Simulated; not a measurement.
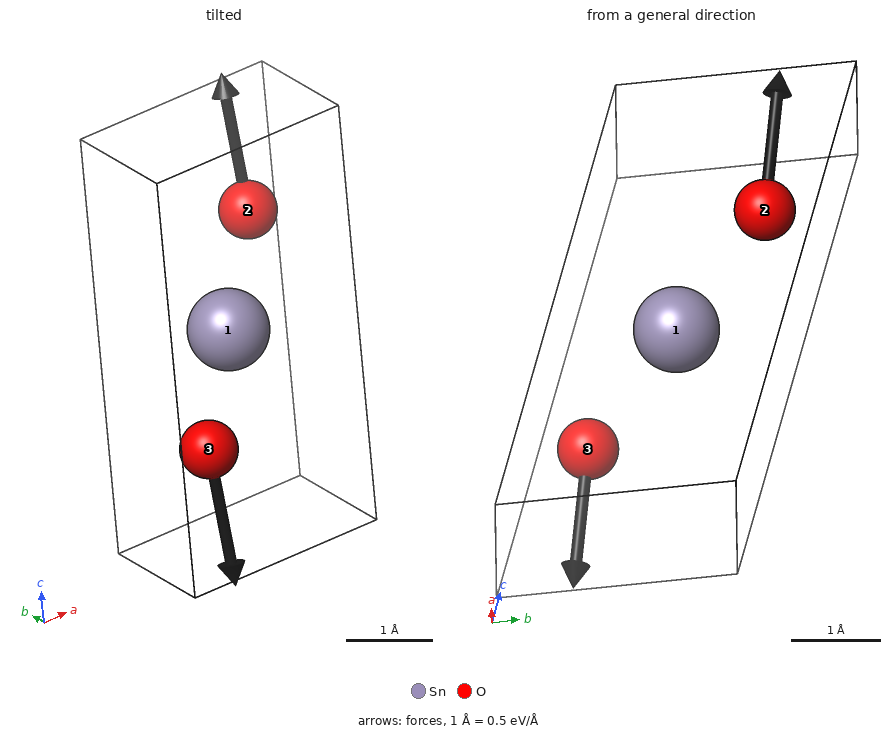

The image is a spheres-only drawing of a crystal, viewed slightly off an axis and from a general direction. One cell (the run's own, in a reduced setting) is outlined, and atoms on its boundary appear in each equivalent place. The arrows are the computed forces on the atoms.

System: SnO2. Computational set-up: DFT r2SCAN, scalar-relativistic, plane waves, PAW, a 500 eV plane-wave basis, k-points about 0.20 Å⁻¹ apart, Gaussian smearing of 0.05 eV, no spin polarisation.

Are the forces small enough to call this converged?

Answer. No. The atoms still feel forces of up to about 0.67 eV/Å, far above a usual threshold of 0.01 to 0.03 eV/Å.

Which atom carries the strongest force?

Answer. O2 and O3, about 0.67 eV/Å.

The cell started as a structure listed in the Materials Project. The cell was then strained or its atoms displaced on purpose. It was run through an electronic-structure code as a DFT input.

The r2SCAN single point behind this (3 atoms in its input) needed 16 s of wall time on one thread of Intel Xeon Platinum 8259CL (Skylake/Cascade Lake), with a peak memory of 0.55 GiB. The host was shared with other jobs. The program was a development build.
